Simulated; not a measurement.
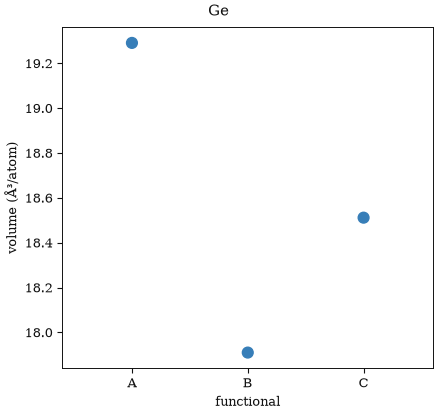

The figure shows the volume by functional for Ge, space group I4_1/amd (No. 141). The labels are replaced by letters. In alphabetical order the cases are: LDA; PBE; PBE+D3(BJ).

The cell holds 2 atoms.

Calculation: volume and cell lengths of one structure relaxed by several density functionals; plane waves with PAW datasets, Γ-centred k mesh. All runs: no spin polarisation.

```json
{"setting": "occupations", "value": "Gaussian"}
{"setting": "smearing width", "value": "0.1 eV"}
```

The space group named is that of the starting cell.

### Which letter stands for which functional?

A: PBE (19.3 Å³/atom); B: LDA (17.9 Å³/atom); C: PBE+D3(BJ) (18.5 Å³/atom).

Time and hardware: 3 of the runs behind this (inputs of 2 atoms) took 63 to 68 s of wall time each, on one thread of Arm Neoverse V1. The hosts were shared with other jobs. The program was a development build.
